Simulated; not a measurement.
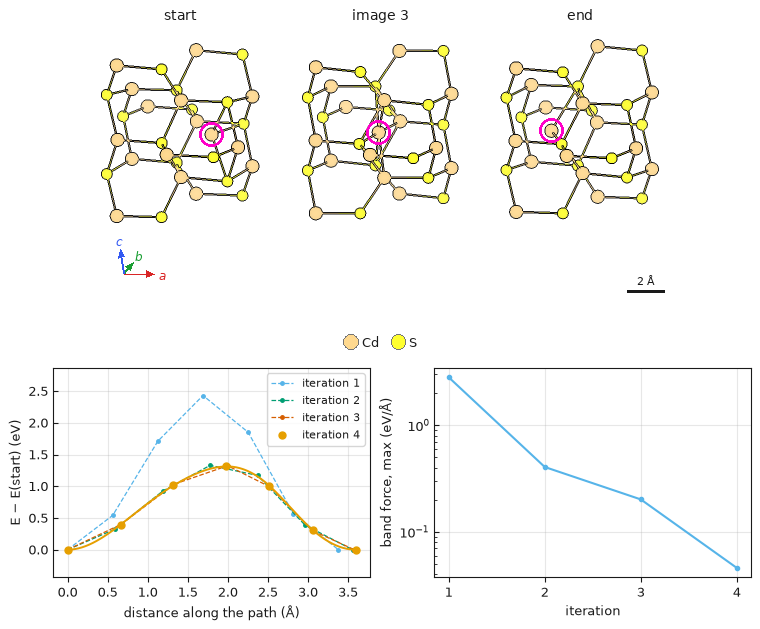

A search for the minimum-energy path of a defect cell of composition Cd7S6 (13 atoms in the cell) by the nudged elastic band. Images are numbered from 0 (start) to 6 (end). The plot follows the band through its iterations. The picture is a ball-and-stick view of the atoms within 5.9 Å of the middle of the path, seen slightly off an axis. The moving atom is ringed, with any periodic copies. Bonds to atoms that aren't drawn are left out.

Theory: DFT PBE, scalar-relativistic, plane waves, PAW. Settings: plane-wave cutoff 420 eV; k-point mesh 2 × 2 × 2; Gaussian smearing 0.02 eV; 5 movable images; climbing image.

Did the band converge, and can the barrier be trusted?

The run is converged, with reservations. The band converged in 4 iterations. The largest component of the band force went from 2.8 to 0.046 eV/Å. The climbing image converged on the top of the path. Its curvatures weren't checked. The first iteration put the highest image at 2.43 eV. The two ends have the same energy, and the highest point, image 3, lies 1.31 eV above the start.

Limits of the set-up: the periodic images lie only 6.8 Å apart, so the values are limited by the cell's size.

Cost: 60 s on 4 threads of Intel(R) Xeon(R) Platinum 8488C (Sapphire Rapids), on a shared host, peak memory 1.6 GiB.
